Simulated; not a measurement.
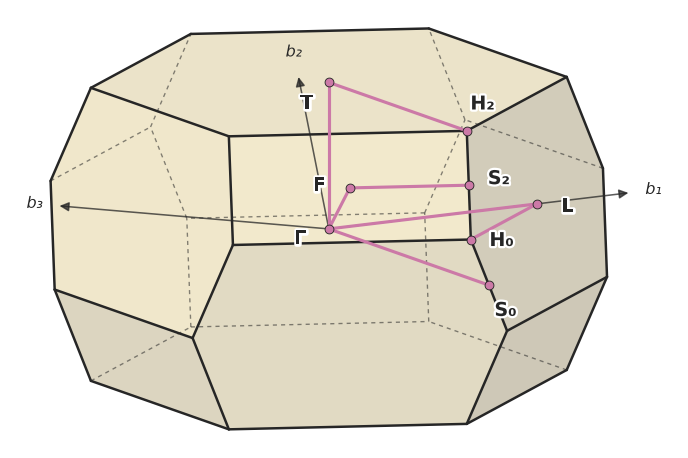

The figure shows the first Brillouin zone with its special points and a band path. Crystal: CaGe2, coordinates from a relaxation with DFT PBE, scalar-relativistic, plane waves, PAW. The drawing is computed from the coordinates (standard cell, symmetry found to 0.002 Å).

Labels and path follow the convention of Hinuma et al. (2017), as computed by seekpath; the arrows show the directions of the reciprocal primitive vectors b₁, b₂, b₃.

### Which Bravais lattice has this zone?

A rhombohedral lattice (hR; extended symbol hR1). The zone is a truncated octahedron in its combinatorial type: 14 faces (6 with 4 edges, 8 with 6 edges), 36 edges, 24 vertices.

### Write the standard path through the labelled points.

Γ–T–H₂ | H₀–L–Γ–S₀ | S₂–F–Γ

Run time: the PBE cell relaxation behind this (3 atoms in its input) took 2.7 min of wall time on one thread of Arm Neoverse V2. The host was shared, so the time is rough. The program was a development build.
